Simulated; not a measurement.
## Geometry relaxation of Cu$_{2}$O (part 1 of 2)

Cu$_{2}$O (Pn-3m, 12 atoms in the cell), computed with DFT, PBE, plane waves, PAW, Ueff = 4 eV on Cu d, no spin polarisation.

The structure derives from an entry of the Crystallography Open Database.

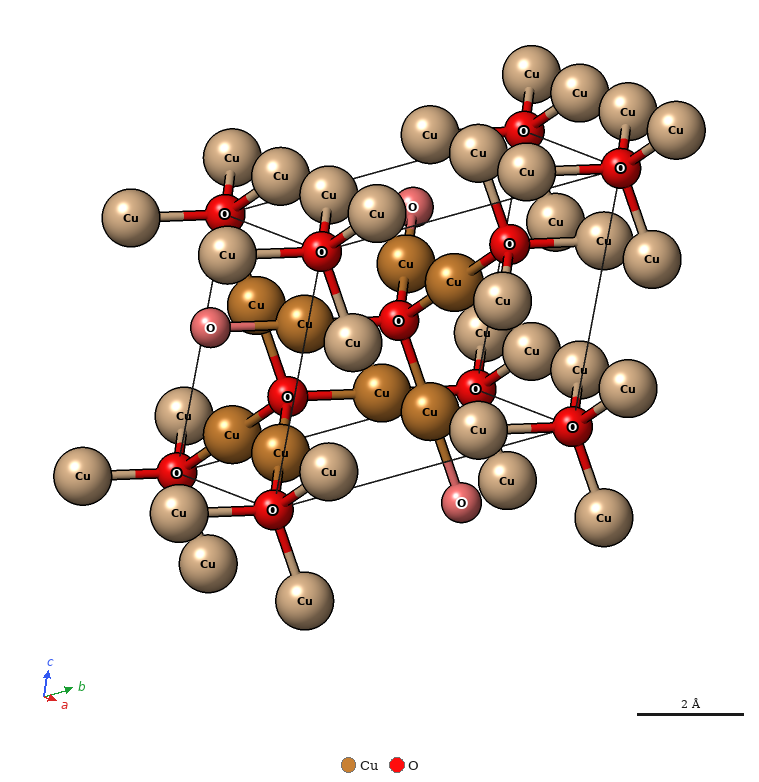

*The input geometry (ball-and-stick view of the cell of the calculation, seen slightly off an axis; neighbours outside the cell are drawn fainter). An atom can appear more than once, as a periodic image.*

Near neighbours in the periodic cell (some may lie outside the picture): Cu has 2 O at 1.88 Å; O has 4 Cu at 1.88 Å.

### Input
```yaml
crystal:
  lattice:
    - [-4.3313828921, 4.3313828921, 0.0]
    - [0.0, 4.3313828921, -4.3313828921]
    - [-4.3313828921, 0.0, -4.3313828921]
  atoms:
    - { symbol: Cu, position: [0.625, 0.625, 0.125] }
    - { symbol: Cu, position: [0.125, 0.125, 0.625] }
    - { symbol: Cu, position: [0.125, 0.625, 0.625] }
    - { symbol: Cu, position: [0.625, 0.125, 0.125] }
    - { symbol: Cu, position: [0.625, 0.125, 0.625] }
    - { symbol: Cu, position: [0.125, 0.625, 0.125] }
    - { symbol: Cu, position: [0.625, 0.625, 0.625] }
    - { symbol: Cu, position: [0.125, 0.125, 0.125] }
    - { symbol: O, position: [0.5, 0.5, 0.5] }
    - { symbol: O, position: [0.0, 0.0, 1.0] }
    - { symbol: O, position: [0.75, 0.75, 0.75] }
    - { symbol: O, position: [0.25, 0.25, 0.25] }
basis:
  ecutwfc: 420
  ecutrho_ratio: 9
kpoints:
  mp_grid: { grid: [6, 6, 6] }
hamiltonian:
  xc: pbe
  hubbard: { sites: [{ species: Cu, l: d, u_eff: 4.0 }] }
scf:
  occupations: { method: gaussian, width: 0.02 }
output:
  forces: true
  eigenvalues: true
  stress: true
relax:
  adjacent_minimum: "off"
  f_tol: 0.015
  max_steps: 60
  cell: { stress_tol: 0.15 }
```

Run as:
```bash
dft run input.yaml --threads 2 --pin off --max-ram 5120MiB --backend cpu --events-out ev --progress --plain --runs-dir out
```

### Log
```
Cu: projections on atomic orbitals take those of the free atom [Ne] 3s2 3p6 3d10 4s1, of charge +0.00 (hamiltonian.pseudopotentials.projection_atoms); the dataset's partial waves leave at most 2.0e-6 of an orbital's norm unspanned inside its sphere
O: projections on atomic orbitals take those of the free atom [He] 2s2 2p4, of charge +0.00 (hamiltonian.pseudopotentials.projection_atoms); the dataset's partial waves leave at most 1.9e-8 of an orbital's norm unspanned inside its sphere
Engine: dft, x86_64-unknown-linux-gnu
Pseudopotentials: kind: paw
Pseudopotential: Cu, paw, valence charge 19, recommended cutoff 420 eV (normal), Cu.paw
Pseudopotential: O, paw, valence charge 6, recommended cutoff 420 eV (normal), O.paw
Functional definition: PBE
  parameter kappa = 0.804
  parameter beta = 0.06672455060314922
  exchange = pbe_x(kappa = kappa, mu = beta*pi^2/3)
  correlation = pbe_c(beta = beta)
Crystal: 12 atoms, lattice volume = 162.521 Å³
Basis set: ecut = 420 eV, 3143 PW (Γ), exchange–correlation on 128×128×128 points (8 copies of the dense FFT grid, shifted against one another)
Bands: 106, of which v1, the nominal top of the filled ones, is band 88 counted from 1 (87 counted from 0)
Symmetry: 96 space group operations
Space group: Pn-3m (ITA 224), of the structure as read, at distance tolerance 5.5e-5 Å
k-points: 16 of 216
Non-local potential: Cu, projectors of the file, l = 0: 3, l = 1: 2, l = 2: 3, l = 3: 1
Non-local potential: O, projectors of the file, l = 0: 2, l = 1: 2, l = 2: 1
PAW form: soft (Blöchl's): semilocal exchange-correlation on the pseudo side does not see the compensation charge
PAW one-centre angular grid: Cu, 590 points (default); XC on 64 Gauss nodes
PAW one-centre angular grid: O, 110 points (default); XC on 64 Gauss nodes
Initial density: superposition of atomic densities (chi_scale 0.1, normalization cell, long waves of neutral atoms under a Hubbard term (reshape's long-wave potential 0.00 eV rms, cloud 1.98 Å wide))
Initial wavefunctions: pseudopotential atomic-orbital guess
Functional: x = pbe(κ = 0.804, μ = 0.2195149727645171), c = pbe(β = 0.06672455060314922)
iter 1 solved again at ethr=2.28e-3 eV; its pass at ethr=3.10e-3 eV (dr2=4.02e0 eV) is discarded
SCF iter   1: F=—  HF=-55261.729300 eV  |F-HF|=—  |Δ(HF+E_count)|=         —  Δρ=6.10e-2  dr2=4.06e0  ethr=2.28e-3  ⟨swp⟩=1.1  Hψ=7518  notcnv=0
preconditioner: auto → Resta (q_TF=auto, 2.765 Å⁻¹)  ε∞=9.1  [insulator: Δε(μ)=0.572 eV  Ē_g=10.804 eV  σ=0.020 eV  W_gap=1.00  n_scr=58 (ndim 8)  ℏωp=30.8 eV  f_vac=0.009  D(μ)=0.00/eV (n_scr^D=0)  ε∞_Penn≈9.1]
SCF iter   2: F=—  HF=-55261.501541 eV  |F-HF|=—  |Δ(HF+E_count)|=   2.28e-1  Δρ=3.54e-2  dr2=8.26e-1  ethr=2.28e-3  ⟨swp⟩=2.4  Hψ=2894  notcnv=0
SCF iter   3: F=—  HF=-55261.670941 eV  |F-HF|=—  |Δ(HF+E_count)|=   1.69e-1  Δρ=1.16e-2  dr2=8.52e-2  ethr=4.69e-4  ⟨swp⟩=2.2  Hψ=2813  notcnv=0  defer=167
SCF iter   4: F=—  HF=-55261.748680 eV  |F-HF|=—  |Δ(HF+E_count)|=   7.77e-2  Δρ=1.68e-2  dr2=2.35e-1  ethr=4.84e-5  ⟨swp⟩=2.9  Hψ=3125  notcnv=0  defer=167
SCF iter   5: F=—  HF=-55261.723939 eV  |F-HF|=—  |Δ(HF+E_count)|=   2.47e-2  Δρ=3.84e-3  dr2=1.80e-2  ethr=4.84e-5  ⟨swp⟩=2.1  Hψ=2898  notcnv=0  defer=167
SCF iter   6: F=—  HF=-55261.721174 eV  |F-HF|=—  |Δ(HF+E_count)|=   2.76e-3  Δρ=6.52e-4  dr2=6.62e-4  ethr=1.02e-5  ⟨swp⟩=2.0  Hψ=2429  notcnv=0  defer=167
SCF iter   7: F=—  HF=-55261.721676 eV  |F-HF|=—  |Δ(HF+E_count)|=   5.02e-4  Δρ=2.36e-4  dr2=1.13e-4  ethr=3.76e-7  ⟨swp⟩=2.0  Hψ=2362  notcnv=0  defer=167
SCF iter   8: F=—  HF=-55261.721733 eV  |F-HF|=—  |Δ(HF+E_count)|=   5.68e-5  Δρ=8.36e-5  dr2=7.94e-6  ethr=6.44e-8  ⟨swp⟩=2.0  Hψ=2361  notcnv=0  defer=167
SCF iter   9: F=—  HF=-55261.721880 eV  |F-HF|=—  |Δ(HF+E_count)|=   1.47e-4  Δρ=8.30e-6  dr2=1.03e-7  ethr=4.51e-9  ⟨swp⟩=2.0  Hψ=2259  notcnv=0  defer=167
SCF iter  10: F=-55261.721880 eV  HF=-55261.721880 eV  |F-HF|=1.62e-9  |Δ(HF+E_count)|=   7.81e-8  Δρ=2.19e-6  dr2=6.82e-9  ethr=5.68e-11  ⟨swp⟩=8.2  Hψ=6113  notcnv=0
SCF 1 converged in 10 iterations: F = -55261.721880 eV  dr2 = 6.82e-9
  greatest PAW one-centre occupation: 1.000 electrons in one spin orbital (limit 2), on the Cu atom at site 7 (counted from 0), in its partial waves of l = 0
relax step   1: F+E_penalty+E_count = -55261.72188039 eV  Δ(F+E_penalty+E_count) = +0.000e0 eV  max|allowed force component| = 1.118e-17 eV/Å  Δτ_max = 0.0000 Å  P = +0.004 GPa  Ω = 162.521 Å³  (10 SCF iters, dr2 threshold 1.00e-7 eV, accepted)
Initial density: handed on by an earlier stage of this run
Initial wavefunctions: pseudopotential atomic-orbital guess (no wavefunctions were taken with the density)
iter 1 solved again at ethr=1.41e-7 eV; its pass at ethr=3.10e-3 eV (dr2=2.48e-4 eV) is discarded
SCF iter   1: F=—  HF=-55261.721722 eV  |F-HF|=—  |Δ(HF+E_count)|=         —  Δρ=2.18e-6  dr2=5.95e-9  ethr=1.41e-7  ⟨swp⟩=3.1  Hψ=10062  notcnv=0
eigensolver tolerance schedule: the retry pair's looser diagonalisation over-reported the residual by 41635.10 of it (diagonalisation noise at an unbounded share of the residual, at the tolerance the schedule requests for it); recorded, not acted on — ethr = c·dr2/N_el stays at c = 1.0e-1
preconditioner: auto → Resta (q_TF=auto, 2.765 Å⁻¹)  ε∞=9.3  [insulator: Δε(μ)=0.680 eV  Ē_g=10.701 eV  σ=0.020 eV  W_gap=1.00  n_scr=58 (ndim 8)  ℏωp=30.8 eV  f_vac=0.032  D(μ)=0.00/eV (n_scr^D=0)  ε∞_Penn≈9.3]
SCF iter   2: F=—  HF=-55261.721880 eV  |F-HF|=—  |Δ(HF+E_count)|=   1.59e-4  Δρ=1.16e-6  dr2=2.80e-9  ethr=3.38e-12  ⟨swp⟩=3.1  Hψ=3952  notcnv=0
SCF iter   3: F=—  HF=-55261.721880 eV  |F-HF|=—  |Δ(HF+E_count)|=   1.10e-9  Δρ=8.71e-7  dr2=1.30e-9  ethr=1.59e-12  ⟨swp⟩=2.7  Hψ=2457  notcnv=0
SCF iter   4: F=—  HF=-55261.721880 eV  |F-HF|=—  |Δ(HF+E_count)|=   1.14e-9  Δρ=1.18e-6  dr2=1.20e-9  ethr=1.00e-12  ⟨swp⟩=4.0  Hψ=5164  notcnv=0
SCF iter   5: F=-55261.721880 eV  HF=-55261.721880 eV  |F-HF|=2.18e-11  |Δ(HF+E_count)|=  2.47e-10  Δρ=3.09e-7  dr2=8.35e-11  ethr=1.00e-12  ⟨swp⟩=2.6  Hψ=5364  notcnv=0
SCF 2 converged in 5 iterations: F = -55261.721880 eV  dr2 = 8.35e-11
  greatest PAW one-centre occupation: 1.000 electrons in one spin orbital (limit 2), on the Cu atom at site 5 (counted from 0), in its partial waves of l = 0
relax step   2: F+E_penalty+E_count = -55261.72188040 eV  Δ(F+E_penalty+E_count) = -1.921e-9 eV  max|allowed force component| = 1.311e-17 eV/Å  Δτ_max = 0.0000 Å  P = +0.004 GPa  Ω = 162.521 Å³  stress off target by 4.21e-3 GPa  SCF on the basis re-selected at this cell (its energy is not comparable with the rows above)  (5 SCF iters)
```

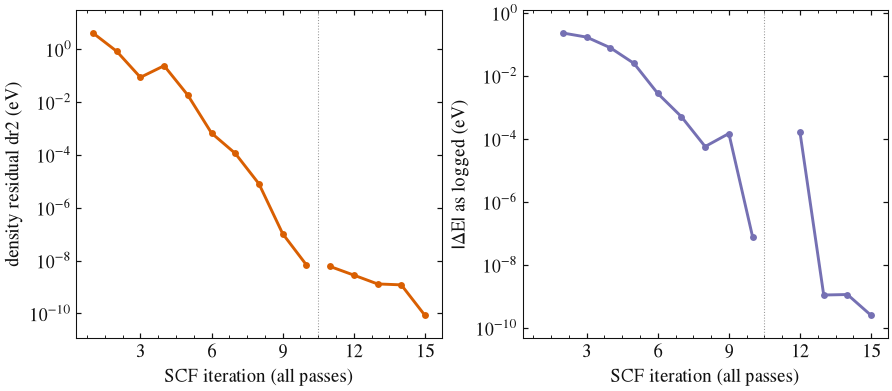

*Convergence of the self-consistent field: density residual dr2 and size of the energy change against the SCF iteration. The dotted lines part the SCF passes of the relaxation: geometry steps, rejected trials and re-solves on a re-selected basis.*

The passes take 10 and 5 iterations.

```
basis re-selected at this cell: Δ(F+E_penalty+E_count) = -1.921e-9 eV, ΔP = -0.000 GPa vs the last step (what re-selecting the basis moved, of the pressure what is left beyond the Pulay correction that the steps carried, after the strain that the cell walked since its last selection, with what the two solves' SCF thresholds leave and, on support functions, any second-order correction that the steps lacked; it is no measure of the basis error at this ecutwfc). This SCF's stress stands 4.21e-3 GPa from its target on what of the cell is left free (relax.cell.stress_tol is 1.50e-1 GPa) and its largest allowed force component is 1.31e-17 eV/Å (relax.f_tol is 1.50e-2 eV/Å): within both
SCF converged after 5 iterations
Free energy (F): -55261.721880 eV
Harris-Foulkes:  -55261.721880 eV  (|F-HF|=2.18e-11)
Internal energy: -55261.721880 eV  (E = F + TS)
E sigma→0 (E₀):  -55261.721880 eV
Fermi energy:    9.766145 eV
--- Per-component energies (eV) ---
  E_band       = -3862.573126
  E_kinetic    = 3091.472285
  E_local      = -40274.063143  (includes V_loc(G=0)·N_el)
  E_nonlocal   = 3393.347998
  E_hartree    = 17612.709267
  E_xc         = -992.317187
  E_vxc        = -1275.195530  (∫ρ·V_xc dr)
  E_hubbard    = 3.744869  (on-site DFT+U / exact-exchange correction)
  E_vhub       = -148.341367  (the Hubbard potential's part of the band-sum identity)
  E_paw        = -13999.876321  (= ΣΔE_a)
  E_vpaw       = -3875.214519  (= ΣTr[D̂ρ^β])
  E_aug_tail   = 0.000483  (compensation charges beyond the density's cutoff)
  E_ewald      = -24096.740131
  E_smearing   = -0.000000  (= −TS)
  E_closure    = -0.000000  (closes the sum)
  Σ components = -55261.721880   (vs F -55261.721880, Δ=0.00e0)
--- Forces (eV/Å), atoms counted from 1 ---
  atom   1  Cu    -0.00000000     0.00000000     0.00000000
  atom   2  Cu    -0.00000000    -0.00000000    -0.00000000
  atom   3  Cu    -0.00000000    -0.00000000    -0.00000000
  atom   4  Cu    -0.00000000    -0.00000000     0.00000000
  atom   5  Cu    -0.00000000    -0.00000000     0.00000000
  atom   6  Cu    -0.00000000    -0.00000000     0.00000000
  atom   7  Cu    -0.00000000     0.00000000     0.00000000
  atom   8  Cu    -0.00000000    -0.00000000     0.00000000
  atom   9  O     -0.00000000     0.00000000    -0.00000000
  atom  10  O     -0.00000000     0.00000000     0.00000000
  atom  11  O     -0.00000000     0.00000000    -0.00000000
  atom  12  O     -0.00000000     0.00000000    -0.00000000
  max |Σ_I F_I| component: 4.74e-17 eV/Å
--- Stress (GPa, compression-positive) ---
        0.004208      -0.000000       0.000000
       -0.000000       0.004208       0.000000
       -0.000000      -0.000000       0.004208
  P = ⅓ Tr σ = 0.0042 GPa (0.042 kbar)
--- Band table (eV; the first three rows and the last of 16) ---
```

Time and hardware: the run behind this (12 atoms in its input) needed 19 s on 2 threads of Intel Xeon Platinum 8375C (Ice Lake), with a peak memory of 0.94 GiB. The host was shared, so the time is rough. The program was a development build.
